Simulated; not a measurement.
A series of calculations on ZnAg

## 1. Relaxation

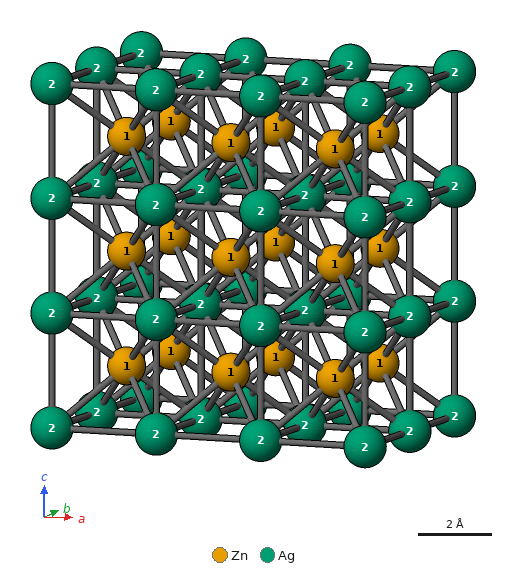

Solid ZnAg (set up in P4/mmm), before the relaxation. Style: ball-and-stick. Shown: the cell of the calculation, repeated 3 × 2 × 3 with one cell outlined, slightly off an axis.

Case: uniaxial strain along a of -2.0 %; b, c and atoms relaxed.

The calculation used DFT PBE, scalar-relativistic, plane waves, PAW.

Input
```yaml
crystal:
  lattice:
    - [3.1185056517, 0.0, 0.0]
    - [0.0, 3.1980593673, 0.0]
    - [0.0, 0.0, 3.1980593673]
  atoms:
    - { symbol: Zn, position: [0.5, 0.5, 0.5] }
    - { symbol: Ag, position: [0.0, 0.0, 0.0] }
basis:
  ecutwfc: 420
kpoints:
  mp_grid: { grid: [14, 14, 14] }
hamiltonian:
  xc: pbe
scf:
  occupations: { method: gaussian, width: 0.1 }
output:
  forces: true
  stress: true
  eigenvalues: true
relax:
  adjacent_minimum: "off"
  f_tol: 0.008
  max_steps: 40
  cell: { stress_tol: 0.05, fix: [a, angles] }
```

Q: Predict the outcome.

A: Over 1 accepted move (2 points after the start) the energy falls by 0.4 meV per atom. All forces vanish by symmetry, so only the cell relaxes. Pressure: 1.02 GPa at the start and 0.17 GPa at the end. At 1 point the geometry stayed and the basis and grid were re-selected for the new cell (energy shift of 0.1 meV per atom at most each time). No atom moves by more than 0.005 Å relative to the cell. The drawn cell changes as follows: a unchanged at 3.119 Å, b = c 3.198 → 3.213 Å (+0.5 %); the volume changes by +0.9 %. Near-neighbour distances that change, for instance: Ag2–Ag2 3.198 → 3.213 Å, Zn1–Ag2 2.747 → 2.755 Å. The space group stays P4/mmm (No. 123). The run took of the order of 27 core-seconds on a shared host.

Step by step:

```json
{"step": "0", "E − E(0), meV/atom": "0.00", "pressure, GPa": "1.02", "volume, Å³/atom": "15.947", "note": ""}
{"step": "1", "E − E(0), meV/atom": "-0.30", "pressure, GPa": "0.17", "volume, Å³/atom": "16.092", "note": ""}
{"step": "2", "E − E(0), meV/atom": "-0.37", "pressure, GPa": "0.17", "volume, Å³/atom": "16.092", "note": "same geometry, new basis"}
```

## 2. Relaxation

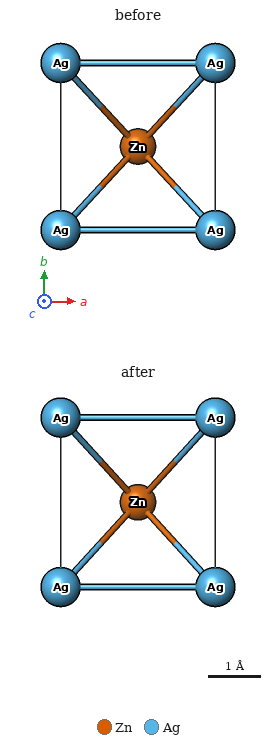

The structure of a crystal of ZnAg (set up in P4/mmm) before (top) and after (bottom) a relaxation, at one scale.

A ball-and-stick model of the cell of the calculation, seen along the c axis.

Case: uniaxial strain along a of -6.0 %; b, c and atoms relaxed.

Level of theory: DFT PBE, scalar-relativistic, plane waves, PAW. Set-up: plane-wave cutoff 420 eV; k-point mesh 14 × 14 × 14; occupations gaussian; smearing width 0.1 eV; no spin polarisation; cell relaxed at fixed a, angles; force threshold 0.008 eV/Å; at most 40 steps.

> Describe what moved and what it gained.

No atom moves by more than 0.005 Å relative to the cell. The drawn cell changes as follows: a unchanged at 2.991 Å, b = c 3.230 → 3.277 Å (+1.5 %); the volume changes by +3.0 %. Near-neighbour distances that change, for instance: Ag–Zn 2.730 → 2.758 Å. The space group stays P4/mmm (No. 123). After 2 accepted moves (3 points after the start) the energy has fallen by 4.0 meV per atom. All forces vanish by symmetry, so only the cell relaxes. The pressure goes from 3.48 to 0.58 GPa. At 1 point the geometry stayed and the basis and grid were re-selected for the new cell (energy shift of 0.2 meV per atom at most each time). The run took roughly 30 core-seconds on a shared host.

## 3. A change

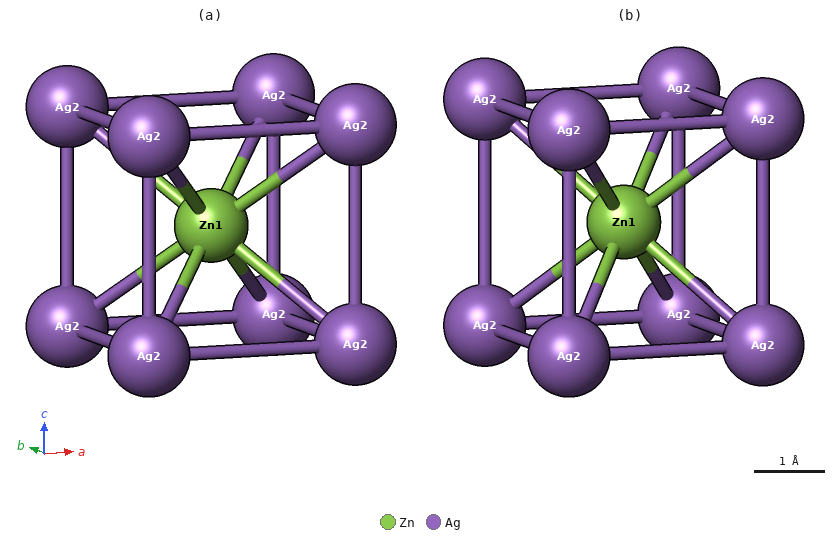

Left: solid ZnAg (set up in Pm-3m). Right: the same structure after one change, at the same scale. The picture is a ball-and-stick view of the cell of the calculation, seen slightly off an axis.

Theory: DFT PBE, scalar-relativistic, plane waves, PAW. Settings: plane-wave cutoff 420 eV; k-point mesh 14 × 14 × 14; occupations gaussian; smearing width 0.1 eV; no spin polarisation.

### What was changed?

Uniaxial strain along a, −6.0 %, is applied. The b and c axes and the atoms are relaxed.

### What does the change do?

The energy rises by 6.1 meV per atom. The pressure goes from 0.0 to 0.6 GPa. The principal stresses (compression positive) are 1.7 GPa along a and none across it. The drawn cell changes as follows: a 3.182 → 2.991 Å (−6.0 %), b = c 3.182 → 3.277 Å (+3.0 %); the volume changes by −0.3 %. No atom moves by more than 0.005 Å relative to the cell. Some distances before and after: Ag–Ag 3.182 → 2.991 to 3.277 Å. The space group (tolerance 0.01 Å) goes from Pm-3m (No. 221) to P4/mmm (No. 123).
